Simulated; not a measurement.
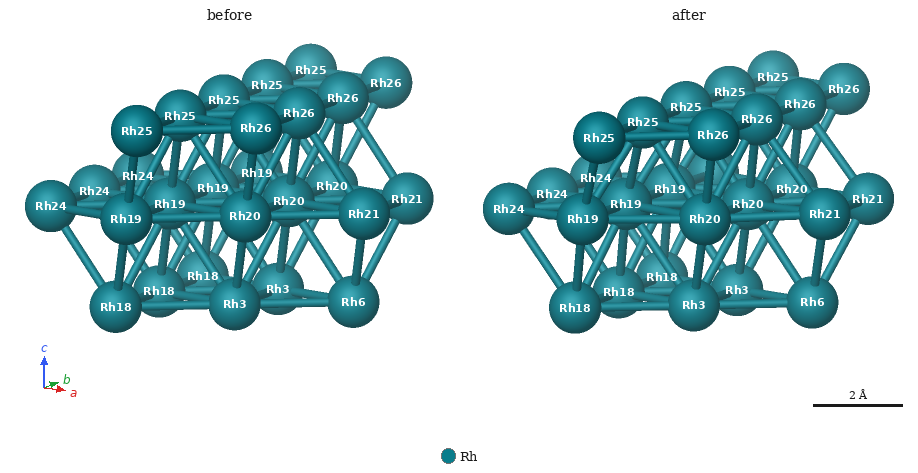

The structure of a slab of composition Rh (cut from the Fm-3m phase) before (left) and after (right) a constrained relaxation, at one scale.

A ball-and-stick model of the atoms within 5.8 Å of the atom that moves most (axes of the 1 × 3 repeat of the cell, outlined in the plane, without the vacuum (origin shifted)), seen slightly off an axis.

Case: stripe over 2 of 6 cells, two steps. 12 atoms are held fixed.

The calculation used DFT PBE, scalar-relativistic, plane waves, PAW. (plane-wave cutoff 420 eV; k-point mesh 2 × 12 × 1; occupations gaussian; smearing width 0.1 eV; no spin polarisation; dipole correction; atoms relaxed in a fixed cell; force threshold 0.02 eV/Å; at most 45 steps)

Describe what moved and what it gained.

Answer. Over 3 geometry steps the energy falls by 0.193 eV per cell of the calculation. Largest force component left free by the constraints: 0.83 eV/Å at the start, 0.016 eV/Å at the end. The atom that moves furthest is Rh25 (0.17 Å at 28° to the normal (−c side)). The cell doesn't change. Some distances before and after: Rh20–Rh25 2.708 → 2.601 Å, Rh25–Rh26 2.708 → 2.612 Å, Rh20–Rh26 2.708 → 2.630 Å, Rh19–Rh20 2.708 → 2.778 Å. Cost: 5.7 min on 4 threads of Arm Neoverse V2, with other jobs on the host, peak memory 4.5 GiB.
